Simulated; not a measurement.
System: BePd, space group Pm-3m (No. 221).

The given structure:
```yaml
crystal:
  lattice:
    - [2.82880, 0.00000, 0.00000]
    - [0.00000, 2.82880, 0.00000]
    - [0.00000, 0.00000, 2.82880]
  atoms:
    - { symbol: Be, position: [0.00000, 0.00000, 0.00000] }
    - { symbol: Pd, position: [0.50000, 0.50000, 0.50000] }
```

Input of one of the runs behind the figure:
```
crystal:
  lattice:
    - [2.7885174892, 0.0, 0.0]
    - [0.0, 2.7885174892, 0.0]
    - [0.0, 0.0, 2.7885174892]
  atoms:
    - { symbol: Be, position: [0.0, 0.0, 0.0] }
    - { symbol: Pd, position: [0.5, 0.5, 0.5] }
basis:
  ecutwfc: 420
kpoints:
  mp_grid: { grid: [14, 14, 14] }
hamiltonian:
  xc: pbe
scf:
  occupations: { method: gaussian, width: 0.1 }
output:
  forces: true
  stress: true
  eigenvalues: true
relax:
  adjacent_minimum: "off"
  f_tol: 0.008
  max_steps: 50
  cell: { stress_tol: 0.08, p_target: 8.0 }
```

Computed with an electronic-structure code: volume, enthalpy and cell of a crystal along a series of hydrostatic pressures at zero temperature, keeping its symmetry; changes are against the given cell; the k mesh follows the cell and the gap; plane waves with PAW datasets, Γ-centred k mesh. Level: PBE, no spin polarisation.

wave cutoff 420 eV; occupations Gaussian; k mesh at zero pressure 14×14×14; smearing width at zero pressure 0.1 eV.

The change of b equals the change of a; the change of c equals the change of a.

Predict the volume change and change of a against applied pressure. The applied pressure takes the values −3, 0, 3, 8, 15, 30, 60 GPa.

The volume change falls from 1.81 % at applied pressure −3 GPa to −19.15 % at 60 GPa. The change of a falls from 0.60 % at applied pressure −3 GPa to −6.84 % at 60 GPa. The solid is metallic at every point.

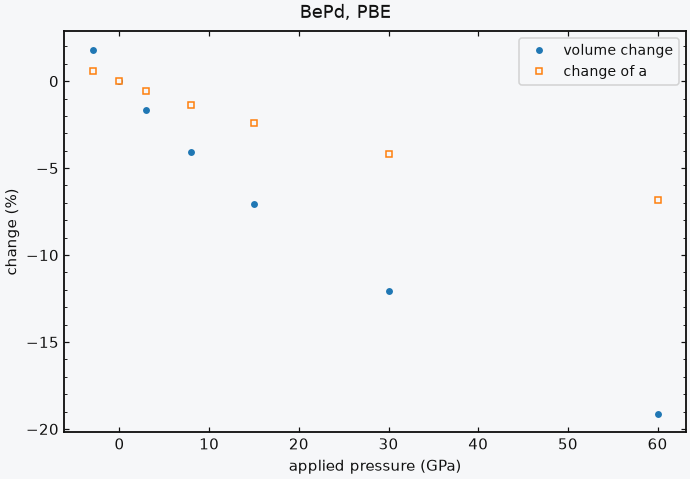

Caveats: far from the equilibrium volume.

Cost: 7 timed runs behind this (inputs of 2 atoms) took 5.2 to 9.3 s of wall time each (median 7.2 s), on one thread of Arm Neoverse V1 (where recorded). Among them: PBE cell relaxation, 9.3 s. Launch command of the longest: `dft run input.yaml --threads 1 --pin off --max-ram 2560MiB --backend cpu --events-out ev --progress --plain --runs-dir out`. Some hosts were shared with other jobs. The program was a development build.
